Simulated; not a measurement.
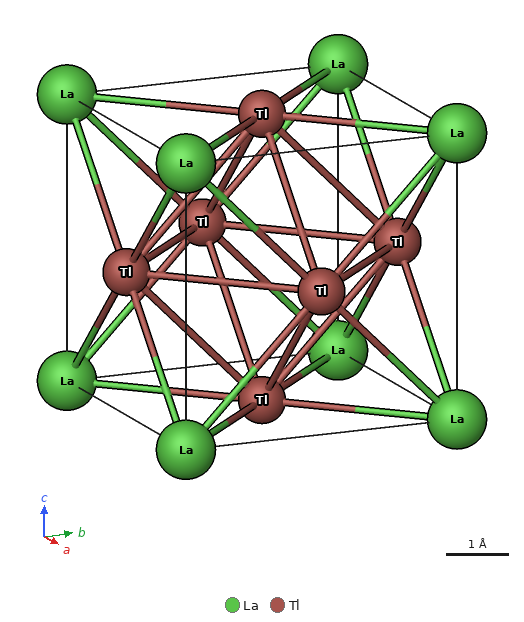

Fig. 1: The structure (ball-and-stick view of the cell of the calculation, seen slightly off an axis). Near neighbours in the crystal (not all of them lie inside the picture): La has 12 Tl at 3.39 Å; Tl has 4 La at 3.39 Å and 8 Tl at 3.39 Å.

Band-structure calculation, with input and output: LaTl$_{3}$ (part 1 of 2)

LaTl$_{3}$ (Pm-3m, 4 atoms in the cell), computed with DFT, PBEsol, all-electron LAPW, scalar-relativistic, no spin polarisation.

The structure derives from an entry of the Crystallography Open Database.

**Output**
```
La: projections on atomic orbitals take those of the free atom 1s2 2s2 2p6 3s2 3p6 3d10 4s2 4p6 4d10 4f0 5s2 5p6 5d1 6s2, of charge +0.00 (hamiltonian.pseudopotentials.projection_atoms)
Tl: projections on atomic orbitals take those of the free atom 1s2 2s2 2p6 3s2 3p6 3d10 4s2 4p6 4d10 4f14 5s2 5p6 5d10 6s2 6p1, of charge +0.00 (hamiltonian.pseudopotentials.projection_atoms)
LAPW: plane waves up to 6.658 Å⁻¹, error target 1.0e-3 eV per atom; small_component_spin mean_spin; La in spheres of 1.697 Å, 29 of its electrons in bands, Dirac shells []; Tl in spheres of 1.697 Å, 35 of its electrons in bands, Dirac shells [] (how accurate: hamiltonian.pseudopotentials.lapw.basis_error, Limitations)
Engine: dft, aarch64-unknown-linux-gnu
Pseudopotentials: kind: all_electron
Pseudopotential: La, LAPW, valence charge 29, lapw/all_electron/scalar/gaussian/La, Koelling and Harmon's equation, gaussian nucleus
Pseudopotential: Tl, LAPW, valence charge 35, lapw/all_electron/scalar/gaussian/Tl, Koelling and Harmon's equation, gaussian nucleus
Functional definition: PBEsol
  exchange = pbesol_x
  correlation = pbesol_c
Crystal: 4 atoms, lattice volume = 110.523 Å³
Basis set: ecut = 168.88148714181673 eV, 515 PW (Γ), exchange–correlation at level 2
Bands: 81, of which v1, the nominal top of the filled ones, is band 67 counted from 1 (66 counted from 0)
Symmetry: 48 space group operations
Space group: Pm-3m (ITA 221), of the structure as read, at distance tolerance 4.8e-5 Å
k-points: 35 of 512
Non-local potential: La, projectors of the file, none
Non-local potential: Tl, projectors of the file, none
Initial density: superposition of atomic densities (chi_scale 0.1, normalization cell, long waves kept (reshape's long-wave potential 0.00 eV rms))
Initial wavefunctions: plane waves of lowest kinetic energy (no species holds an atomic orbital)
Functional: x = pbesol(κ = 0.804, μ = 0.12345679012345678), c = pbesol(β = 0.046)
iter 1 solved again at ethr=7.07e-4 eV; its pass at ethr=1.00e-1 eV (dr2=9.48e-1 eV) is discarded
SCF iter   1: F=—  HF=-1882904.995553 eV  |F-HF|=—  |Δ(HF+E_count)|=         —  Δρ=1.40e-2  dr2=9.48e-1  ethr=7.07e-4  ⟨swp⟩=2.0  Hψ=17329  notcnv=0
preconditioner: auto → Kerker (q_TF=auto, 2.817 Å⁻¹)  [metal: Δε(μ)=0.048 eV  Ē_g=11.587 eV  σ=0.050 eV  W_gap=0.23  n_scr=32 (ndim 8)  ℏωp=24.5 eV  f_vac=0.007  D(μ)=2.47/eV (n_scr^D=18)]
SCF iter   2: F=—  HF=-1882904.470524 eV  |F-HF|=—  |Δ(HF+E_count)|=   5.25e-1  Δρ=6.41e-3  dr2=1.68e-1  ethr=7.07e-4  ⟨swp⟩=2.0  Hψ=9181  notcnv=0
SCF iter   3: F=—  HF=-1882904.421723 eV  |F-HF|=—  |Δ(HF+E_count)|=   4.88e-2  Δρ=5.47e-3  dr2=1.42e-1  ethr=1.25e-4  ⟨swp⟩=2.0  Hψ=8674  notcnv=0
SCF iter   4: F=—  HF=-1882904.393425 eV  |F-HF|=—  |Δ(HF+E_count)|=         —  Δρ=3.21e-3  dr2=4.83e-2  ethr=1.06e-4  ⟨swp⟩=2.0  Hψ=7823  notcnv=0
the basis was enlarged: its passes take 133.2 KiB over the memory plan, 1 of 1 planned eigensolver slots
SCF iter   5: F=—  HF=-1882904.379405 eV  |F-HF|=—  |Δ(HF+E_count)|=   1.40e-2  Δρ=1.10e-3  dr2=5.47e-3  ethr=3.60e-5  ⟨swp⟩=2.1  Hψ=8760  notcnv=0
iter 6 solved again at ethr=2.37e-7 eV; its pass at ethr=4.08e-6 eV (dr2=3.18e-4 eV) is discarded
SCF iter   6: F=—  HF=-1882904.378019 eV  |F-HF|=—  |Δ(HF+E_count)|=   1.39e-3  Δρ=3.40e-4  dr2=3.18e-4  ethr=2.37e-7  ⟨swp⟩=2.0  Hψ=14536  notcnv=0
SCF iter   7: F=—  HF=-1882904.378006 eV  |F-HF|=—  |Δ(HF+E_count)|=   1.21e-5  Δρ=1.47e-4  dr2=2.69e-5  ethr=2.37e-7  ⟨swp⟩=2.1  Hψ=8742  notcnv=0
SCF iter   8: F=—  HF=-1882904.377998 eV  |F-HF|=—  |Δ(HF+E_count)|=   8.39e-6  Δρ=7.67e-5  dr2=7.41e-6  ethr=2.01e-8  ⟨swp⟩=2.5  Hψ=8768  notcnv=0
SCF iter   9: F=—  HF=-1882904.378003 eV  |F-HF|=—  |Δ(HF+E_count)|=   5.40e-6  Δρ=2.44e-5  dr2=1.85e-6  ethr=5.53e-9  ⟨swp⟩=3.0  Hψ=8816  notcnv=0
SCF iter  10: F=—  HF=-1882904.378003 eV  |F-HF|=—  |Δ(HF+E_count)|=   7.83e-7  Δρ=8.07e-6  dr2=1.46e-7  ethr=1.38e-9  ⟨swp⟩=2.1  Hψ=8748  notcnv=0
SCF iter  11: F=-1882904.378003 eV  HF=-1882904.378003 eV  |F-HF|=7.92e-9  |Δ(HF+E_count)|=   1.40e-8  Δρ=4.95e-6  dr2=4.91e-8  ethr=1.09e-10  ⟨swp⟩=2.0  Hψ=8743  notcnv=0
SCF 1 converged in 11 iterations: F = -1882904.378003 eV  dr2 = 4.91e-8
```

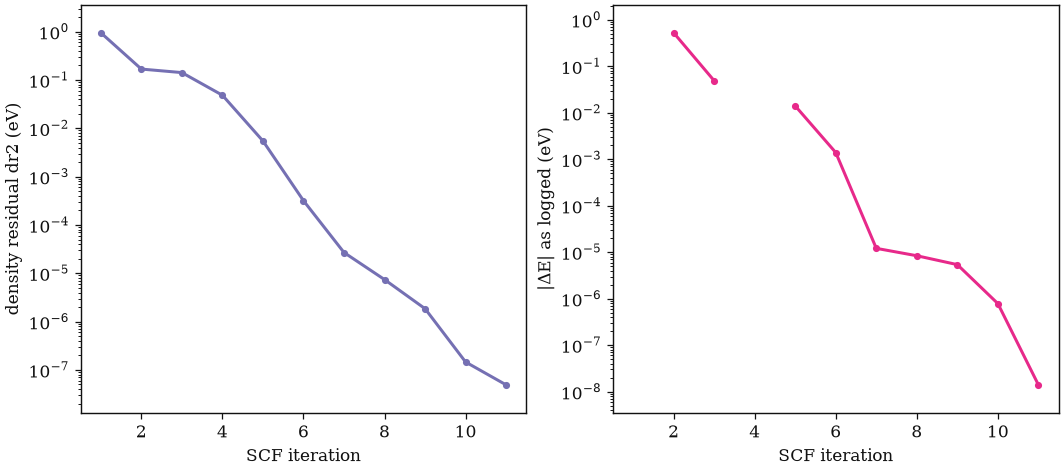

Fig. 2: Convergence of the self-consistent field: density residual dr2 and size of the energy change against the SCF iteration. The residual falls at every step.

```
NSCF: frozen V_eff on 99 k-points
SCF converged after 11 iterations
Free energy (F): -1882904.378003 eV
Harris-Foulkes:  -1882904.378003 eV  (|F-HF|=7.92e-9)
Internal energy: -1882904.356934 eV  (E = F + TS)
E sigma→0 (E₀):  -1882904.367468 eV
Entropy (-TS):   -0.021069 eV (-5.267 meV/atom)
Fermi energy:    16.873021 eV
--- Per-component energies (eV) ---
  E_band       = -7598.567108
  E_kinetic    = 2143651.057628
  E_xc         = -36084.942774
  E_electrostatic = -3990470.471788  (all electrons and nuclei)
  E_smearing   = -0.021069  (= −TS)
  E_closure    = 0.000000  (closes the sum)
  E_atoms      = -1882889.579537  (free atoms, spherical and without spin; not in F)
  Σ components = -1882904.378003   (vs F -1882904.378003, Δ=0.00e0)
  Basis errors (estimates in eV, not in F): energy 1.9e-4 per atom: plane waves 1.6e-4 (8.2e-5 summed), levels above the bands 3.2e-40, relativity 1.2e-8, radial functions 2.3e-5, core shells 7.8e-9; eigenvalues (radial functions only) 1.4e-6; not estimated: angular momenta, meshes, grids; target (lapw.basis_error) 1.0e-3; muffin-tin radii La 1.697 Å, Tl 1.697 Å
--- Forces (eV/Å), atoms counted from 1 ---
  atom   1  La     0.00000000    -0.00000000    -0.00000000
  atom   2  Tl    -0.00000000     0.00000000     0.00000000
  atom   3  Tl     0.00000000     0.00000000    -0.00000000
  atom   4  Tl     0.00000000     0.00000000     0.00000000
  max |Σ_I F_I| component: 3.78e-31 eV/Å
--- Stress (GPa, compression-positive) ---
       -0.151499       0.000000       0.000000
        0.000000      -0.151499       0.000000
        0.000000       0.000000      -0.151499
  P = ⅓ Tr σ = -0.1515 GPa (-1.515 kbar)
--- Band table (eV; the first three rows and the last of 35) ---
  k-point 0: bands = ["-242.3660", "-176.0494", "-176.0494", "-176.0494", "-109.6955", "-109.6953", "-109.6953", "-93.0320", "-93.0320", "-93.0320", "-93.0286", "-93.0286", "-93.0286", "-93.0286", "-93.0286", "-93.0286", "-93.0220", "-93.0220", "-93.0220", "-93.0172", "-93.0172", "-93.0172", "-93.0107", "-93.0107", "-93.0107", "-93.0107", "-93.0107", "-93.0107", "-80.1898", "-80.1898", "-80.1867", "-80.1867", "-80.1867", "-54.8785", "-54.8785", "-54.8785", "-54.8635", "-54.8635", "-54.8635", "-54.8634", "-54.8634", "-54.8634", "-15.8280", "0.4474", "0.4474", "0.4474", "5.1202", "5.1202", "5.1202", "5.1231", "5.3167", "5.3167", "5.5822", "5.5822", "5.5822", "5.7872", "5.7872", "5.9708", "6.0479", "6.0479", "6.0479", "7.4558", "12.8266", "12.8266", "15.9437", "15.9437", "15.9437", "18.3322", "18.3322", "18.3322", "18.7876", "19.0408", "19.0408", "19.0408", "19.4223", "19.4223", "19.4223", "19.7484", "19.7484", "21.1969", "21.4444"]
  k-point 1: bands = ["-242.3660", "-176.0494", "-176.0494", "-176.0494", "-109.6955", "-109.6953", "-109.6953", "-93.0320", "-93.0320", "-93.0320", "-93.0286", "-93.0286", "-93.0286", "-93.0286", "-93.0286", "-93.0286", "-93.0220", "-93.0220", "-93.0220", "-93.0172", "-93.0172", "-93.0172", "-93.0107", "-93.0107", "-93.0107", "-93.0107", "-93.0107", "-93.0107", "-80.1898", "-80.1898", "-80.1867", "-80.1867", "-80.1867", "-54.8785", "-54.8785", "-54.8784", "-54.8635", "-54.8635", "-54.8635", "-54.8635", "-54.8634", "-54.8634", "-15.8273", "0.4196", "0.4435", "0.4435", "5.1286", "5.1497", "5.1522", "5.1522", "5.3320", "5.3419", "5.5735", "5.5942", "5.5942", "5.7704", "5.7877", "5.9531", "6.0090", "6.0090", "6.0480", "7.5902", "12.3879", "12.8814", "15.9340", "15.9340", "16.2693", "17.9896", "18.2326", "18.2326", "18.7887", "18.9703", "18.9703", "19.0281", "19.3532", "19.4156", "19.4614", "19.4614", "19.8624", "21.5725", "21.8327"]
  k-point 2: bands = ["-242.3660", "-176.0494", "-176.0494", "-176.0494", "-109.6955", "-109.6954", "-109.6953", "-93.0320", "-93.0320", "-93.0320", "-93.0286", "-93.0286", "-93.0286", "-93.0286", "-93.0286", "-93.0286", "-93.0220", "-93.0220", "-93.0220", "-93.0172", "-93.0172", "-93.0172", "-93.0107", "-93.0107", "-93.0107", "-93.0107", "-93.0107", "-93.0107", "-80.1898", "-80.1898", "-80.1867", "-80.1867", "-80.1867", "-54.8784", "-54.8784", "-54.8782", "-54.8638", "-54.8636", "-54.8636", "-54.8635", "-54.8634", "-54.8634", "-15.8257", "0.3541", "0.4343", "0.4343", "5.1505", "5.2220", "5.2435", "5.2435", "5.3692", "5.4106", "5.5509", "5.6225", "5.6225", "5.7191", "5.7877", "5.9019", "5.9019", "5.9035", "6.0480", "7.9798", "11.4561", "13.0336", "15.8686", "15.8686", "16.9668", "17.1518", "18.1115", "18.1115", "18.7915", "18.9067", "18.9067", "18.9929", "19.1280", "19.3993", "19.5706", "19.5706", "20.0554", "22.1578", "22.1780"]
  k-point 34: bands = ["-242.3660", "-176.0494", "-176.0494", "-176.0494", "-109.6954", "-109.6954", "-109.6954", "-93.0320", "-93.0320", "-93.0320", "-93.0286", "-93.0286", "-93.0286", "-93.0286", "-93.0286", "-93.0286", "-93.0220", "-93.0220", "-93.0220", "-93.0172", "-93.0172", "-93.0172", "-93.0107", "-93.0107", "-93.0107", "-93.0107", "-93.0107", "-93.0107", "-80.1898", "-80.1898", "-80.1867", "-80.1867", "-80.1867", "-54.8831", "-54.8751", "-54.8751", "-54.8665", "-54.8665", "-54.8665", "-54.8611", "-54.8611", "-54.8611", "-15.8179", "0.3675", "0.3675", "0.3675", "5.2545", "5.2545", "5.2545", "5.2703", "5.4066", "5.4066", "5.4066", "5.6506", "5.6506", "5.6506", "5.6640", "5.6640", "5.9825", "5.9825", "5.9825", "11.0461", "11.0461", "11.0461", "13.7699", "15.6318", "15.6318", "15.6318", "18.7326", "18.7326", "18.7326", "18.7928", "18.7928", "18.7928", "18.9208", "20.2203", "20.2203", "21.0599", "21.2547", "21.2547", "21.2547"]
--- Löwdin populations: 4 sites ---
  site symbol       q [e]
     0     La     56.6825
     1     Tl     81.0953
     2     Tl     81.0953
     3     Tl     81.0953
  spilling = 0.000105 (of n_electrons = 300.000000)
```

Run time: the run behind this (4 atoms in its input) took 2.3 min of wall time on one thread of Arm Neoverse V2, with a peak memory of 0.61 GiB. Command: `dft run input.yaml --threads 1 --pin off --max-ram 4096MiB --backend cpu --events-out ev --progress --plain --runs-dir out`. The host was shared, and the program was a development build.
